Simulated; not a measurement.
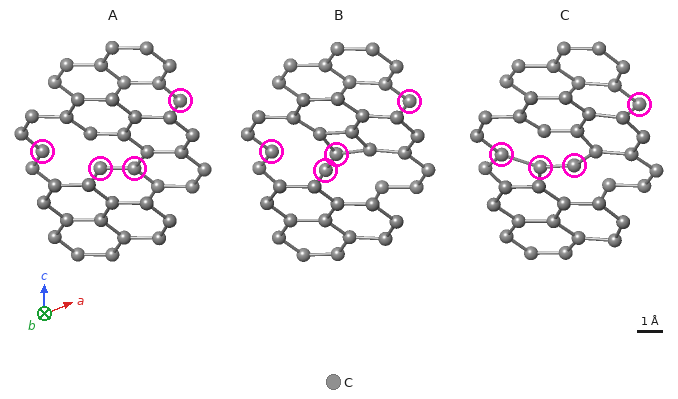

3 geometries from a converged minimum-energy path of a defect cell of composition C with a C vacancy (23 atoms in the cell), shuffled. Style: ball-and-stick. Shown: the atoms within 4.8 Å of the middle of the path, along the b axis. The atoms that move most are ringed. Bonds to atoms that aren't drawn are left out.

Method: DFT PBE+D3(BJ), scalar-relativistic, plane waves, PAW. Settings: plane-wave cutoff 420 eV; k-point mesh 4 × 4 × 4; Gaussian smearing 0.05 eV; 5 movable images; climbing image from the first iteration; force threshold 0.05 eV/Å; iteration limit 60.

Which frame is the top of the path?

Answer. B. In order along the path, whose images run from 0 to 6: A (image 0, 0.00 eV), C (image 1, +2.16 eV), B (image 3, +4.28 eV). A C atom travels furthest, 2.38 Å from end to end, roughly along [−3 −1 2], on a path that bends up to 0.47 Å away from the straight line. At the highest image its nearest neighbour (C) is 1.32 Å away, against 1.40 Å at the start, and the surrounding atoms stand up to 0.30 Å off the mean of their end positions. Breaking: 2 C–C (1.41–1.45 → 2.87–3.70 Å). Forming: 2 C–C (2.79–3.76 → 1.42–1.45 Å).

Limits of the set-up: the periodic images lie only 6.1 Å apart, so the values are limited by the cell's size.

Run time: the PBE+D3(BJ) path search behind this (23 atoms in its input) took 15 min on 4 threads of Intel Xeon 6975P-C (Granite Rapids), with a peak memory of 2.5 GiB. Command: `dft run input.yaml --threads 4 --pin off --max-ram 9216MiB --backend cpu --events-out ev --progress --plain --runs-dir out`. The host was shared with other jobs. The program was a development build.
